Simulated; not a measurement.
# Run report: NbN, single-point calculation

NbN (Fm-3m, 2 atoms in the cell), computed with DFT, r2SCAN, plane waves, PAW, no spin polarisation.

The structure derives from an entry of the Crystallography Open Database. Some settings of this run were made unusual or wrong on purpose. Figures and captions count atoms from 1; the log counts them from 0 in places.

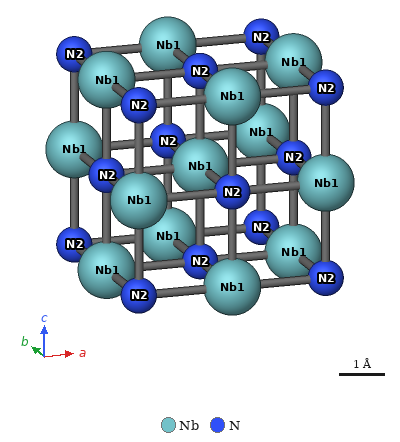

**Figure 1.** The structure (ball-and-stick view of the cell 4 times as large as that of the calculation, set on its symmetry axes, seen slightly off an axis; atoms are numbered from 1 in the order of the input). Near neighbours in the crystal (not all of them lie inside the picture): Nb has 6 N at 2.21 Å; N has 6 Nb at 2.21 Å.

## The input
```yaml
crystal:
  lattice:
    - [0.0, 2.2058451312, 2.2058451312]
    - [2.2058451312, 0.0, 2.2058451312]
    - [2.2058451312, 2.2058451312, 0.0]
  atoms:
    - { symbol: Nb, position: [0.5, 0.5, 0.5] }
    - { symbol: "N", position: [0.0, 0.0, 0.0] }
basis:
  ecutwfc: 500
kpoints:
  mp_grid: { grid: [16, 16, 16] }
hamiltonian:
  xc: r2scan
scf:
  occupations: { method: fixed }
  max_iter: 100
output:
  forces: true
  eigenvalues: true
  stress: true
```

Hardware: 1 thread of AMD EPYC (Zen 3), 32 GiB of memory available, shared host.

Launch command:
```bash
dft run input.yaml --threads 1 --pin off --max-ram 2560MiB --backend cpu --events-out ev --progress --plain --runs-dir out
```

## What the program printed
```
Engine: dft, x86_64-unknown-linux-gnu
Pseudopotentials: kind: paw
Pseudopotential: Nb, paw, valence charge 13, recommended cutoff 500 eV (meta_gga), Nb.paw
Pseudopotential: N, paw, valence charge 5, recommended cutoff 500 eV (meta_gga), N.paw
Functional definition: r2SCAN
  parameter k0 = 0.174
  parameter k1 = 0.065
  parameter a1 = 4.9479
  exchange = r2scan_x(k0 = k0, k1 = k1, a1 = a1)
  correlation = r2scan_c
Crystal: 2 atoms, lattice volume = 21.466 Å³
Basis set: ecut = 500 eV, 537 PW (Γ), exchange–correlation on 96×96×96 points (64 copies of the dense FFT grid, shifted against one another)
Bands: 13, of which v1, the nominal top of the filled ones, is band 9 counted from 1 (8 counted from 0)
Symmetry: 48 space group operations
Space group: Fm-3m (ITA 225), of the structure as read, at distance tolerance 2.8e-5 Å
k-points: 145 of 4096
Non-local potential: Nb, projectors of the file, l = 0: 3, l = 1: 2, l = 2: 2, l = 3: 1
Non-local potential: N, projectors of the file, l = 0: 2, l = 1: 2, l = 2: 1
PAW form: soft (Blöchl's): semilocal exchange-correlation on the pseudo side does not see the compensation charge
PAW frozen core: Nb, regenerated for the run's functional (the file was generated under x = pbe(κ = 0.804, μ = 0.2195149727645171), c = pbe(β = 0.06672455060314922))
PAW frozen core: N, regenerated for the run's functional (the file was generated under x = pbe(κ = 0.804, μ = 0.2195149727645171), c = pbe(β = 0.06672455060314922))
PAW one-centre angular grid: Nb, 590 points (default); XC on 160 Gauss nodes
PAW one-centre angular grid: N, 302 points (default); XC on 160 Gauss nodes
Initial density: superposition of atomic densities (neutral atoms: chi_scale 0, normalization atom), corrected by the library's trained network
Initial wavefunctions: pseudopotential atomic-orbital guess
Functional: x = r2scan, c = r2scan; τ floored in thin density (d = 2e-4 eV/Å³)
SCF iter   1: F=—  HF=-4950.262448 eV  |F-HF|=—  |Δ(HF+E_count)|=         —  Δρ=1.27e-2  dr2=3.24e-2  dr2_τ=1.34e-1  ethr=1.77e-3  ⟨swp⟩=4.0  Hψ=9289  notcnv=0  defer=248
preconditioner: auto → none  [insulator: Δε(μ)=0.000 eV  Ē_g=9.985 eV  n_scr=8 (ndim 8)  ℏωp=25.3 eV  f_vac=0.000  ε∞_Penn≈7.4]
SCF iter   2: F=—  HF=-4950.294394 eV  |F-HF|=—  |Δ(HF+E_count)|=   3.19e-2  Δρ=1.03e-2  dr2=1.78e-2  dr2_τ=4.69e-3  ethr=1.80e-4  ⟨swp⟩=2.0  Hψ=4075  notcnv=0  defer=275
SCF iter   3: F=—  HF=-4950.290911 eV  |F-HF|=—  |Δ(HF+E_count)|=   3.48e-3  Δρ=4.46e-3  dr2=1.40e-3  dr2_τ=1.67e-4  ethr=9.91e-5  ⟨swp⟩=2.0  Hψ=2801  notcnv=0  defer=281
SCF iter   4: F=—  HF=-4950.291578 eV  |F-HF|=—  |Δ(HF+E_count)|=   6.68e-4  Δρ=1.00e-3  dr2=1.96e-4  dr2_τ=4.27e-5  ethr=7.76e-6  ⟨swp⟩=2.0  Hψ=2910  notcnv=0  defer=285
SCF iter   5: F=—  HF=-4950.291539 eV  |F-HF|=—  |Δ(HF+E_count)|=   3.93e-5  Δρ=3.85e-4  dr2=2.62e-5  dr2_τ=1.30e-6  ethr=1.09e-6  ⟨swp⟩=2.2  Hψ=2826  notcnv=0  defer=58
SCF iter   6: F=—  HF=-4950.291543 eV  |F-HF|=—  |Δ(HF+E_count)|=   3.38e-6  Δρ=8.97e-5  dr2=1.43e-6  dr2_τ=5.32e-8  ethr=1.46e-7  ⟨swp⟩=3.0  Hψ=3195  notcnv=0
SCF iter   7: F=-4950.291544 eV  HF=-4950.291544 eV  |F-HF|=2.63e-8  |Δ(HF+E_count)|=   1.19e-6  Δρ=1.50e-5  dr2=3.51e-8  dr2_τ=3.77e-9  ethr=5.56e-10  ⟨swp⟩=5.0  Hψ=10509  notcnv=0
WARN: a fill by count may have filled part of one level: at k-index 0 the highest filled band, 18.449884 eV, and the lowest empty band, 18.449884 eV, stand 3.553e-15 eV apart, within the solve's uncertainty, 3.162e-4 eV. If they are one level, whatever splits it, however little, can move the result. A smearing (`scf.occupations.method` with a `width`) well over the split that the run's distortions make, where the deck can take one, can fill the level evenly. On an open shell (a free atom, a radical) an even fill, a smearing's or one that the run's symmetry operations hold, can lie tenths of an eV above a state that splits the level, and an energy difference taken against it is then off by as much. To look for that state on an open shell, re-run with `crystal.symmetry.detect: false`, without `crystal.symmetry.time_reversal: true` (on a non-collinear deck from a starting moment too), where the deck allows it, and compare the energies; that run can end on one of several states, or fail to converge. If the gap is true, a tighter SCF threshold (`scf.convergence.dr2_threshold`, or `saddle.dr2_threshold`, `phonons.dr2_threshold` by `fd` or `hamiltonian.hubbard.lr.dr2_threshold` where that key governs the SCF) lowers that uncertainty; where it stays it is the eigensolver's: a larger `scf.n_extra_bands` or, on support functions, `scf.eigensolver.kind: davidson` lowers it. See `scf.occupations.method`, Limitations, in the input reference
SCF 1 converged in 7 iterations: F = -4950.291544 eV  dr2 = 3.51e-8
  greatest PAW one-centre occupation: 1.000 electrons in one spin orbital (limit 2), on the Nb atom at site 0 (counted from 0), in its partial waves of l = 0
SCF converged after 7 iterations
Free energy (F): -4950.291544 eV
Harris-Foulkes:  -4950.291544 eV  (|F-HF|=2.63e-8)
Internal energy: -4950.291544 eV  (E = F + TS)
E sigma→0 (E₀):  -4950.291544 eV
Fermi energy:    21.946214 eV
--- Per-component energies (eV) ---
  E_band       = -27.254443
  E_kinetic    = 528.335419
  E_local      = -730.569352  (includes V_loc(G=0)·N_el)
  E_nonlocal   = 163.475517
  E_hartree    = 220.874844
  E_xc         = -230.806902
  E_vxc        = -322.707195  (∫ρ·V_xc dr)
  E_paw        = -3218.590393  (= ΣΔE_a)
  E_vpaw       = -126.928210  (= ΣTr[D̂ρ^β])
  E_aug_tail   = 0.000023  (compensation charges beyond the density's cutoff)
  E_vtau       = 19.385529  (kinetic-family band-sum trace: ∫τ·v_τ [+ j·A + Jᵃ·Aᵃ] dr)
  E_ewald      = -1682.788706
  E_core_change = -0.221995  (= ΣΔE_core)
  E_smearing   = -0.000000  (= −TS)
  E_closure    = -0.000000  (closes the sum)
  Σ components = -4950.291544   (vs F -4950.291544, Δ=0.00e0)
--- Forces (eV/Å), atoms counted from 1 ---
  atom   1  Nb     0.00000000    -0.00000000    -0.00000000
  atom   2  N     -0.00000000    -0.00000000     0.00000000
  max |Σ_I F_I| component: 3.80e-29 eV/Å
--- Stress (GPa, compression-positive) ---
        3.735575       0.000000       0.000000
       -0.000000       3.735575       0.000000
        0.000000      -0.000000       3.735575
  P = ⅓ Tr σ = 3.7356 GPa (37.356 kbar)
--- Band table (eV; the first three rows and the last of 145) ---
  k-point 0: bands = ["-37.8505", "-12.7976", "-12.7976", "-12.7976", "1.7762", "16.8138", "16.8138", "16.8138", "18.4499", "18.4499", "18.4499", "20.4339", "20.4339"]
  k-point 1: bands = ["-37.8454", "-12.8414", "-12.8010", "-12.8010", "1.8610", "16.3615", "16.4689", "16.4689", "18.5953", "18.5953", "18.6872", "20.8264", "20.8264"]
  k-point 2: bands = ["-37.8307", "-12.9644", "-12.8106", "-12.8106", "2.1039", "15.4285", "15.7627", "15.7627", "18.9279", "18.9279", "19.0783", "21.7671", "21.7671"]
  k-point 144: bands = ["-37.6693", "-13.3980", "-13.3980", "-13.1768", "3.0736", "13.4565", "14.1420", "14.1420", "20.3358", "20.3358", "23.2397", "23.9866", "25.2110"]
```

## Outcome

| quantity | value |
| --- | --- |
| outcome | converged |
| space group (tolerance 0.01 Å) | Fm-3m (225) |
| electrons treated | 18 |
| free energy | −4950.2915 eV |
| Fermi energy | 21.946 eV |
| gap on the k-point mesh | none (metallic) |
| pressure | 3.74 GPa |
| largest force (length of the vector) | under 0.001 eV/Å |
| wall time | 4.3 s |
| peak memory | 0.45 GiB |

## What went wrong

A setting was made wrong on purpose: fixed occupations whatever the gap (`scf.occupations`). Fixed occupations are valid only where a gap stays open. The run converged all the same; its numbers are those of the faulty input and shouldn't be used. Notes on the run: filled and empty bands overlap.
